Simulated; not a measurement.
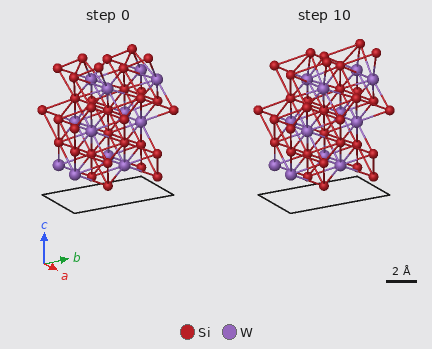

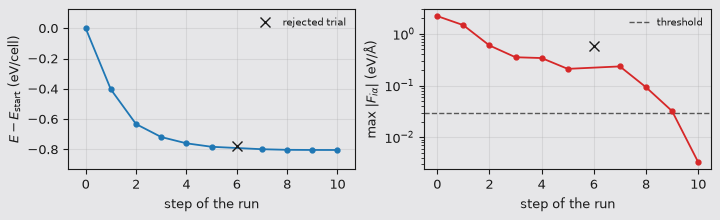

First and last geometry of a constrained relaxation of a slab of composition Si$_{7}$W$_{3}$ (cut from the I4/mmm phase), with the history of the run. The picture is a ball-and-stick view of the 2 × 2 repeat of the cell, outlined in the plane, without the vacuum, seen slightly off an axis.

Case: Si put at a hollow W-Si site. The slab is the (1 0 1) face of Si2W with Si on it. 4 atoms are held fixed.

These are results of an electronic-structure code, DFT PBEsol, scalar-relativistic, plane waves, PAW, not measurements. (plane-wave cutoff 420 eV; k-point mesh 10 × 7 × 1; occupations gaussian; smearing width 0.1 eV; no spin polarisation; dipole correction; atoms relaxed in a fixed cell; force threshold 0.03 eV/Å; at most 70 steps)

> Did the run converge, and what did it change?

It converged. The largest move is that of a Si atom, 0.94 Å at 71° to the normal (+c side). Largest moves by element: Si 0.94 Å, W 0.01 Å. The cell stays as it was. Near-neighbour distances that change, for instance: Si–Si 3.140 → 2.421 Å, Si–Si 2.226 → 2.811 Å, Si–Si 2.827 → 3.405 Å, Si–W 2.575 → 2.693 Å. Among the angles between lasting bonds that change: Si–Si–W 107.9° → 100.8°, W–Si–W 120.2° → 115.5°, W–Si–W 76.9° → 73.0°. Over 9 accepted moves (10 points after the start) the energy falls by 0.804 eV per cell of the calculation. The largest force component left free by the constraints goes from 2.2 to 0.0033 eV/Å. The line search rejected the trial step at point 6 of the run, counted from 0. The run took 2.5 min on 2 threads of AMD EPYC 9R45 96-Core Processor (Zen 5), on a shared host, peak memory 0.9 GiB.

Limits of the set-up: the periodic images lie only 3.2 Å apart, so the values are limited by the cell's size.
